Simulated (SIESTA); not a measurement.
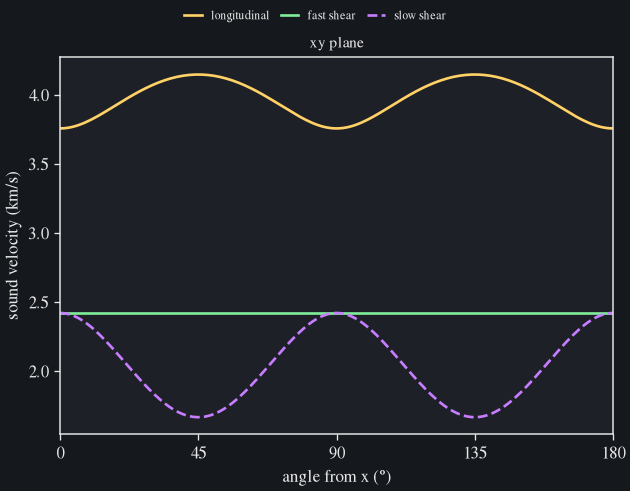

The plot gives the computed sound velocities against the direction of travel in the xy plane, from the elastic constants and the density for InAs, space group F-43m (No. 216).

Structure:
```yaml
crystal:
  lattice:
    - [0.00106, 3.04879, 3.04879]
    - [3.04879, 0.00106, 3.04879]
    - [3.04879, 3.04879, 0.00106]
  atoms:
    - { symbol: In, position: [0.99997, 0.99997, 0.99997] }
    - { symbol: As, position: [0.75003, 0.75003, 0.75003] }
```

Method: DFT in numerical atomic orbitals with pseudopotentials, no spin polarisation; elastic constants in Voigt order on the axes of the given cell (SIESTA 5.4.2). Level: PBEsol.

```json
{"setting": "k mesh", "value": "6×6×6"}
{"setting": "occupations", "value": "Fermi–Dirac"}
{"setting": "smearing width", "value": "0.05 eV"}
{"setting": "potentials", "value": "PseudoDojo 0.4 standard, converted to PSML, two zetas on semicore shells"}
{"setting": "program settings", "value": "basis DZP, mesh cutoff 500 Ry"}
```

**How fast does sound travel along the Cartesian axes?**

Along x the longitudinal wave runs at 3.76 km/s and the transverse ones at 2.42 and 2.42 km/s, the same along y and z; along x + y they run at 4.15, 2.42 and 1.67 km/s (density 5.56 g/cm³).

Caveats: mulliken charges of long orbitals.

Timing: the PBEsol elastic-constant run behind this (2 atoms in its input) needed 9.8 min on one thread of Intel Xeon 6975P-C (Granite Rapids). The host was shared with other jobs, which can slow a run.
